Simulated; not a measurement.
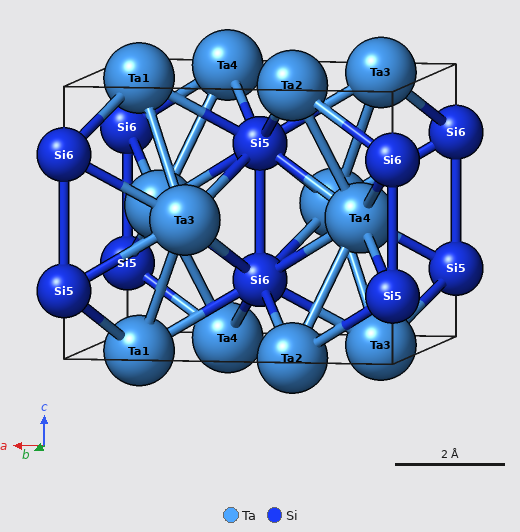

Figure 1. The input geometry of run A (ball-and-stick view of the cell 2 times as large as that of the calculation, set on its symmetry axes, seen at an oblique angle; atoms are numbered from 1 in the order of the input). An atom can appear more than once, as a periodic image. Near neighbours in the periodic cell (some may lie outside the picture): Ta has 4 Si at 2.63 Å and 3 Ta at 2.86 to 2.94 Å; Si has 2 Si at 2.52 Å and 8 Ta at 2.63 Å.

**What a change does: geometry relaxation on Ta2Si**

System: Ta2Si (6 atoms in the cell).
Method of run A: DFT r2SCAN, scalar-relativistic, plane waves, PAW, no spin polarisation.

The structure derives from a Materials Project entry. Text and figures count atoms from 1; the logs count them from 0 in places.

### Input file, run A
```yaml
crystal:
  lattice:
    - [-3.0877629443, 3.0877629443, 2.5236412193]
    - [3.0877629443, -3.0877629443, 2.5236412193]
    - [3.0877629443, 3.0877629443, -2.5236412193]
  atoms:
    - { symbol: Ta, position: [0.66359321, 0.83640679, 0.5] }
    - { symbol: Ta, position: [0.83640679, 0.33640679, 0.17281358] }
    - { symbol: Ta, position: [0.33640679, 0.16359321, 0.5] }
    - { symbol: Ta, position: [0.16359321, 0.66359321, 0.82718642] }
    - { symbol: Si, position: [0.25, 0.25, 0.0] }
    - { symbol: Si, position: [0.75, 0.75, 0.0] }
basis:
  ecutwfc: 500
kpoints:
  mp_grid: { grid: [10, 10, 10] }
hamiltonian:
  xc: r2scan
scf:
  occupations: { method: gaussian, width: 0.1 }
output:
  forces: true
  stress: true
  eigenvalues: true
relax:
  adjacent_minimum: "off"
  f_tol: 0.01
  max_steps: 60
  cell: { stress_tol: 0.05 }
```

Launched with:
```bash
dft run input.yaml --threads 1 --pin off --max-ram 2560MiB --backend cpu --events-out ev --progress --plain --runs-dir out
```

Hardware: 1 thread of Intel Xeon @ 2.90GHz (Ice Lake), 32 GiB of memory available, shared host.

### Output, shortened to warnings, some set-up lines, iterations and results (run A)
```
Basis set: ecut = 500 eV, 2473 PW (Γ), exchange–correlation on 160×160×160 points (64 copies of the dense FFT grid, shifted against one another)
Symmetry: 16 space group operations
k-points: 102 of 1000
Initial density: superposition of atomic densities (neutral atoms: chi_scale 0, normalization atom), corrected by the library's trained network
[...]
SCF iter   1: F=—  HF=-41058.992182 eV  |F-HF|=—  |Δ(HF+E_count)|=         —  Δρ=5.85e-3  dr2=2.36e-2  dr2_τ=9.80e-2  ethr=1.77e-3  ⟨swp⟩=5.7  Hψ=15772  notcnv=0
SCF iter   2: F=—  HF=-41059.078764 eV  |F-HF|=—  |Δ(HF+E_count)|=   8.66e-2  Δρ=4.02e-3  dr2=9.65e-3  dr2_τ=7.53e-4  ethr=3.93e-5  ⟨swp⟩=2.0  Hψ=7020  notcnv=0
SCF iter   3: F=—  HF=-41059.081148 eV  |F-HF|=—  |Δ(HF+E_count)|=   2.38e-3  Δρ=4.58e-4  dr2=1.96e-4  dr2_τ=1.26e-4  ethr=1.61e-5  ⟨swp⟩=2.0  Hψ=5119  notcnv=0
SCF iter   4: F=—  HF=-41059.081184 eV  |F-HF|=—  |Δ(HF+E_count)|=   3.58e-5  Δρ=1.43e-4  dr2=1.57e-5  dr2_τ=9.29e-7  ethr=3.26e-7  ⟨swp⟩=2.3  Hψ=5745  notcnv=0
SCF iter   5: F=—  HF=-41059.081186 eV  |F-HF|=—  |Δ(HF+E_count)|=   2.33e-6  Δρ=2.41e-5  dr2=5.28e-7  dr2_τ=1.27e-7  ethr=2.62e-8  ⟨swp⟩=2.0  Hψ=5101  notcnv=0
[... 21 lines ...]
SCF iter   2: F=—  HF=-41059.081552 eV  |F-HF|=—  |Δ(HF+E_count)|=   1.29e-6  Δρ=2.53e-6  dr2=8.87e-10  dr2_τ=1.35e-9  ethr=6.20e-12  ⟨swp⟩=4.0  Hψ=10912  notcnv=0
SCF iter   3: F=—  HF=-41059.081552 eV  |F-HF|=—  |Δ(HF+E_count)|=  6.62e-10  Δρ=1.08e-6  dr2=1.65e-10  dr2_τ=1.44e-10  ethr=1.48e-12  ⟨swp⟩=2.3  Hψ=6323  notcnv=0
SCF iter   4: F=-41059.081552 eV  HF=-41059.081552 eV  |F-HF|=1.46e-11  |Δ(HF+E_count)|=  2.11e-10  Δρ=3.95e-8  dr2=1.02e-12  dr2_τ=2.48e-13  ethr=1.00e-12  ⟨swp⟩=7.1  …
SCF 4 converged in 4 iterations: F = -41059.081552 eV  dr2 = 1.02e-12
relax step   4: F+E_penalty+E_count = -41059.08155153 eV  Δ(F+E_penalty+E_count) = +5.276e-5 eV  max|allowed force component| = 2.589e-3 eV/Å  Δτ_max = 0.0000 Å  P = -0.004 …
basis re-selected at this cell: Δ(F+E_penalty+E_count) = +5.276e-5 eV, ΔP = -0.000 GPa vs the last step (what re-selecting the basis moved, of the pressure what is left beyond the Pulay correction that the steps carried, after the strain that the cell walked since its last selection, with what the …
SCF converged after 4 iterations
Free energy (F): -41059.081552 eV
Harris-Foulkes:  -41059.081552 eV  (|F-HF|=1.46e-11)
Internal energy: -41059.066598 eV  (E = F + TS)
E sigma→0 (E₀):  -41059.074075 eV
Entropy (-TS):   -0.014954 eV (-2.492 meV/atom)
Fermi energy:    17.548278 eV
--- Per-component energies (eV) ---
  E_band       = -470.381478
  E_kinetic    = 1557.205156
  E_local      = -2481.085258  (includes V_loc(G=0)·N_el)
  E_nonlocal   = 106.787977
  E_hartree    = 890.657542
  E_xc         = -926.437430
  E_vxc        = -995.533086  (∫ρ·V_xc dr)
  E_paw        = -34731.325353  (= ΣΔE_a)
  E_vpaw       = -487.699335  (= ΣTr[D̂ρ^β])
  E_aug_tail   = 0.000326  (compensation charges beyond the density's cutoff)
  E_vtau       = 48.627643  (kinetic-family band-sum trace: ∫τ·v_τ [+ j·A + Jᵃ·Aᵃ] dr)
  E_ewald      = -5471.691572
  E_core_change = -3.177987  (= ΣΔE_core)
  E_smearing   = -0.014954  (= −TS)
  E_closure    = -0.000000  (closes the sum)
  Σ components = -41059.081552   (vs F -41059.081552, Δ=0.00e0)
--- Forces (eV/Å), atoms counted from 1 ---
  atom   1  Ta     0.00258897    -0.00258897     0.00000000
  atom   2  Ta     0.00258897     0.00258897     0.00000000
  atom   3  Ta    -0.00258897     0.00258897     0.00000000
  atom   4  Ta    -0.00258897    -0.00258897     0.00000000
  atom   5  Si     0.00000000     0.00000000     0.00000000
  atom   6  Si    -0.00000000     0.00000000     0.00000000
  max |Σ_I F_I| component: 4.86e-17 eV/Å
--- Stress (GPa, compression-positive) ---
        0.010430       0.000000       0.000000
        0.000000       0.010430       0.000000
       -0.000000       0.000000      -0.033897
  P = ⅓ Tr σ = -0.0043 GPa (-0.043 kbar)
--- Relaxed structure (3 steps of the walk, 2 accepted, 1 SCFs on fresh bases) ---
  F+E_penalty+E_count = -41059.08155153 eV   max|allowed force component| = 2.589e-3 eV/Å   (the final SCF, on the basis selected at the relaxed cell)
  cell:  # Å, volume = 96.0574 Å³
    - [-3.084113645638478, 3.084113645638478, 2.5247022081560813]
[...]
```

Run B used a changed input.

### The two runs side by side

```csv
quantity,run A,run B
outcome,converged,converged
free energy per atom (eV),−6843.1803,−6841.1864
"energy per atom, smearing taken to zero (eV)",−6843.1790,−6841.1852
gap on the mesh (eV),0.00,0.00
pressure (GPa),0.00,−0.01
volume per atom (Å³),16.01,15.91
largest force (eV/Å),0.004,0.002
SCF iterations,23,30
irreducible k-points,102,102
wall time (shared host),2.1 min,3.4 min
```

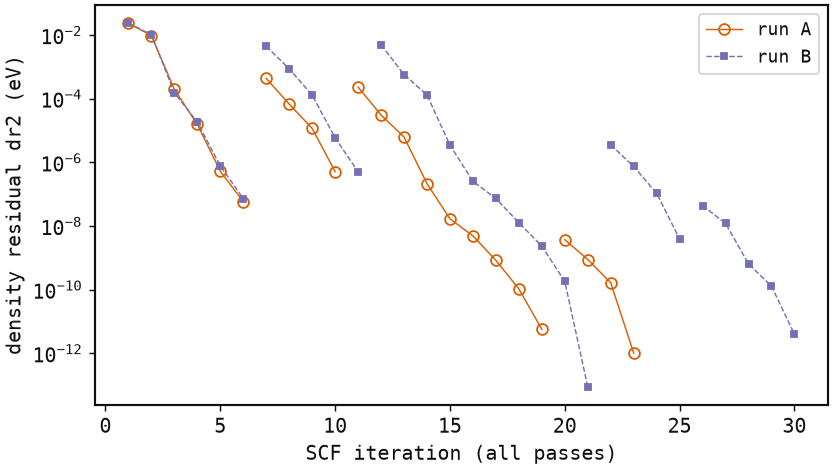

Figure 2. Convergence of the two runs: density residual dr2 against the SCF iteration. A break in a curve parts two SCF passes. Run A takes 23 iterations in all, and run B takes 30.

What was changed in the input?

The change (lines with − go, lines with + come):
```diff
+  dispersion: rvv10
```

The total energies belong to different models, so their difference says nothing on which is more stable or more accurate. The volume per atom goes from 16.01 to 15.91 Å³. The SCF takes 30 iterations over all geometry steps against 23. On the same kind of shared host run B took about 1.6 times as long.

### Output, shortened to warnings, some set-up lines, iterations and results (run B)
```
Basis set: ecut = 500 eV, 2473 PW (Γ), exchange–correlation on 180×180×180 points (64 copies of the dense FFT grid, shifted against one another)
Symmetry: 16 space group operations
k-points: 102 of 1000
Initial density: superposition of atomic densities (neutral atoms: chi_scale 0, normalization atom), corrected by the library's trained network
[...]
SCF iter   1: F=—  HF=-41047.025339 eV  |F-HF|=—  |Δ(HF+E_count)|=         —  Δρ=5.77e-3  dr2=2.38e-2  dr2_τ=9.55e-2  ethr=1.77e-3  ⟨swp⟩=5.8  Hψ=15789  notcnv=0
SCF iter   2: F=—  HF=-41047.111548 eV  |F-HF|=—  |Δ(HF+E_count)|=   8.62e-2  Δρ=4.03e-3  dr2=1.03e-2  dr2_τ=7.34e-4  ethr=3.97e-5  ⟨swp⟩=2.0  Hψ=7061  notcnv=0
SCF iter   3: F=—  HF=-41047.113209 eV  |F-HF|=—  |Δ(HF+E_count)|=   1.66e-3  Δρ=3.86e-4  dr2=1.54e-4  dr2_τ=1.34e-4  ethr=1.72e-5  ⟨swp⟩=2.3  Hψ=5907  notcnv=0
SCF iter   4: F=—  HF=-41047.113264 eV  |F-HF|=—  |Δ(HF+E_count)|=   5.56e-5  Δρ=1.66e-4  dr2=1.84e-5  dr2_τ=1.24e-6  ethr=2.56e-7  ⟨swp⟩=2.1  Hψ=5178  notcnv=0
SCF iter   5: F=—  HF=-41047.113266 eV  |F-HF|=—  |Δ(HF+E_count)|=   1.21e-6  Δρ=3.07e-5  dr2=7.74e-7  dr2_τ=1.12e-7  ethr=3.06e-8  ⟨swp⟩=2.0  Hψ=5008  notcnv=0
[... 30 lines ...]
SCF iter   3: F=—  HF=-41047.118354 eV  |F-HF|=—  |Δ(HF+E_count)|=   1.34e-7  Δρ=1.06e-6  dr2=6.45e-10  dr2_τ=1.96e-10  ethr=2.01e-11  ⟨swp⟩=2.0  Hψ=5105  notcnv=0
SCF iter   4: F=—  HF=-41047.118354 eV  |F-HF|=—  |Δ(HF+E_count)|=  2.84e-10  Δρ=3.61e-7  dr2=1.29e-10  dr2_τ=1.51e-11  ethr=1.08e-12  ⟨swp⟩=2.3  Hψ=6654  notcnv=0
SCF iter   5: F=-41047.118354 eV  HF=-41047.118354 eV  |F-HF|=7.28e-12  |Δ(HF+E_count)|=  5.09e-11  Δρ=4.81e-8  dr2=3.98e-12  dr2_τ=5.19e-13  ethr=1.00e-12  ⟨swp⟩=6.7  …
SCF 5 converged in 5 iterations: F = -41047.118354 eV  dr2 = 3.98e-12
relax step   5: F+E_penalty+E_count = -41047.11835388 eV  Δ(F+E_penalty+E_count) = +2.437e-4 eV  max|allowed force component| = 1.580e-3 eV/Å  Δτ_max = 0.0000 Å  P = -0.011 …
basis re-selected at this cell: Δ(F+E_penalty+E_count) = +2.437e-4 eV, ΔP = -0.001 GPa vs the last step (what re-selecting the basis moved, of the pressure what is left beyond the Pulay correction that the steps carried, after the strain that the cell walked since its last selection, with what the …
SCF converged after 5 iterations
Free energy (F): -41047.118354 eV
Harris-Foulkes:  -41047.118354 eV  (|F-HF|=7.28e-12)
Internal energy: -41047.103493 eV  (E = F + TS)
E sigma→0 (E₀):  -41047.110923 eV
Entropy (-TS):   -0.014861 eV (-2.477 meV/atom)
Fermi energy:    17.659180 eV
--- Per-component energies (eV) ---
  E_band       = -463.006267
  E_kinetic    = 1557.943971
  E_local      = -2465.417522  (includes V_loc(G=0)·N_el)
  E_nonlocal   = 107.059737
  E_hartree    = 886.235781
  E_xc         = -914.887172
  E_vxc        = -995.877036  (∫ρ·V_xc dr)
  E_paw        = -34731.393019  (= ΣΔE_a)
  E_vpaw       = -487.842318  (= ΣTr[D̂ρ^β])
  E_aug_tail   = 0.000198  (compensation charges beyond the density's cutoff)
  E_vtau       = 48.655075  (kinetic-family band-sum trace: ∫τ·v_τ [+ j·A + Jᵃ·Aᵃ] dr)
  E_ewald      = -5483.467480
  E_core_change = -3.177987  (= ΣΔE_core)
  E_smearing   = -0.014861  (= −TS)
  E_closure    = 0.000000  (closes the sum)
  Σ components = -41047.118354   (vs F -41047.118354, Δ=0.00e0)
--- Forces (eV/Å), atoms counted from 1 ---
  atom   1  Ta    -0.00157969     0.00157969    -0.00000000
  atom   2  Ta    -0.00157969    -0.00157969     0.00000000
  atom   3  Ta     0.00157969    -0.00157969    -0.00000000
  atom   4  Ta     0.00157969     0.00157969     0.00000000
  atom   5  Si    -0.00000000     0.00000000     0.00000000
  atom   6  Si    -0.00000000    -0.00000000     0.00000000
  max |Σ_I F_I| component: 4.86e-17 eV/Å
--- Stress (GPa, compression-positive) ---
        0.006460       0.000000       0.000000
        0.000000       0.006460       0.000000
        0.000000       0.000000      -0.047151
  P = ⅓ Tr σ = -0.0114 GPa (-0.114 kbar)
--- Relaxed structure (4 steps of the walk, 3 accepted, 1 SCFs on fresh bases) ---
  F+E_penalty+E_count = -41047.11835388 eV   max|allowed force component| = 1.580e-3 eV/Å   (the final SCF, on the basis selected at the relaxed cell)
  cell:  # Å, volume = 95.4343 Å³
    - [-3.077493939703766, 3.077493939703766, 2.51912801703626]
[...]
```

For both runs: Spin–orbit coupling is left out, which matters for Ta.
